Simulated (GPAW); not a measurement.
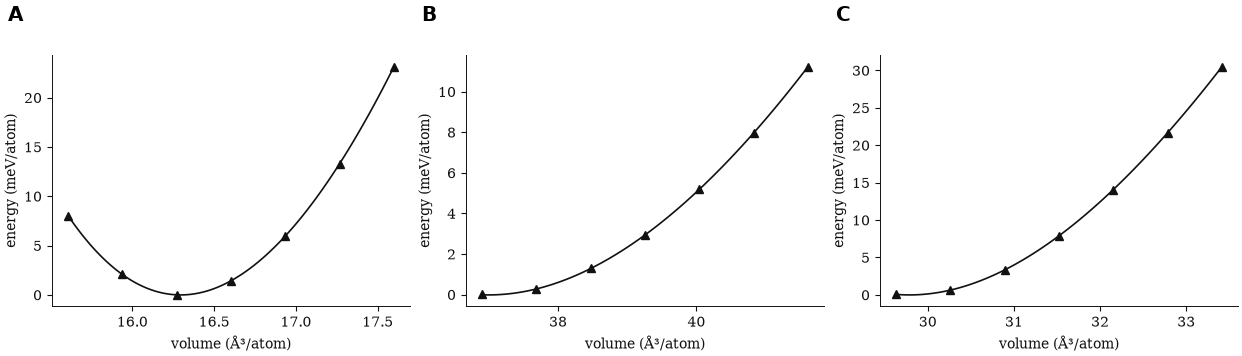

Each panel shows the energy against volume for one of these solids: Al, Fm-3m (No. 225); Na, Im-3m (No. 229); TlBr, Pm-3m (No. 221).

Computed with GPAW 26.7.0: PAW DFT in plane waves, on a grid or in atomic orbitals, no spin polarisation; energies at scaled volumes of the given cell, shape and fractions fixed, counted from the fit's minimum, third-order Birch-Murnaghan fit. Level: WC.

> Match the panels to the solids.

A is Al (energy from 0.01 meV/atom to 23.12 meV/atom, V0 16.3 Å³/atom, B0 81.8 GPa); B is Na (energy from 0.01 meV/atom to 11.20 meV/atom, V0 36.99 Å³/atom, B0 7.5 GPa); C is TlBr (energy from 0.07 meV/atom to 30.47 meV/atom, V0 29.79 Å³/atom, B0 28.2 GPa).

For Na, limits of the calculation: the fit and the printed pressures may not fully agree, or the minimum may lie near the end of the range.

For TlBr, limits of the calculation: spin-orbit coupling left out, heavy elements.

Cost: 3 timed runs behind this (WC equation of state) took 40 to 71 s of wall time each, on one thread of various Arm Neoverse and Intel Xeon processors. The hosts were shared, so the times are rough.
